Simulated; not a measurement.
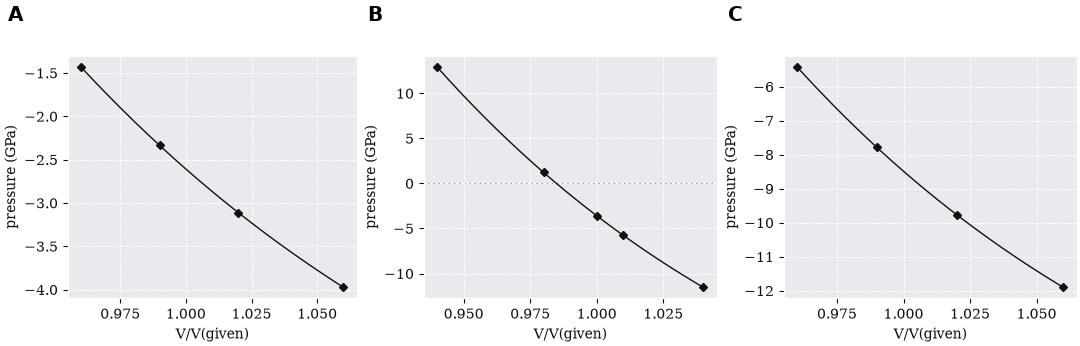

Each panel shows the pressure against V/V(given) for one of these solids: Li₃Sb, Fm-3m (No. 225), 17.6 Å³/atom; SnPt₃, Pm-3m (No. 221), 16.0 Å³/atom; TiSb, P6_3/mmc (No. 194), 22.9 Å³/atom.

Computed with an electronic-structure code: periodic Kohn-Sham DFT of a crystal at fixed atoms, scaled to the stated factor times the given cell; pressure positive in compression, energy less spherical unpolarised free atoms. Level: LDA.

Match the panels to the solids.

A is Li₃Sb (pressure from −3.973 GPa to −1.430 GPa); B is SnPt₃ (pressure from −11.5 GPa to 12.9 GPa); C is TiSb (pressure from −11.901 GPa to −5.421 GPa).

For Li₃Sb, limits of the calculation: PAW files made with PBE; no spin-orbit coupling on heavy atoms; the volumes run don't bracket the minimum of the energy, so any equilibrium value is extrapolated.

For SnPt₃, limits of the calculation: PAW files made with PBE; field gradient without spin-orbit coupling on heavy atoms; no gap: field gradients move with the k mesh; no spin-orbit coupling on heavy atoms.

For TiSb, limits of the calculation: field gradient without spin-orbit coupling on heavy atoms; no gap: field gradients move with the k mesh; no spin-orbit coupling on heavy atoms; the volumes run don't bracket the minimum of the energy, so any equilibrium value is extrapolated; the atomic fractions, and in a volume scan the shape, are frozen while scaling, which makes layered, chain and framework solids too stiff.

Timing: 13 timed runs behind this (inputs of 4 atoms) needed 4.8 to 34 s of wall time each (median 7.3 s), on one thread of various AMD EPYC and Arm Neoverse processors. Launch command: `dft run input.yaml --threads 1 --pin off --max-ram 4096MiB --backend cpu --events-out ev --progress --plain --runs-dir out`. The hosts were shared, so the times are rough. The program was a development build.
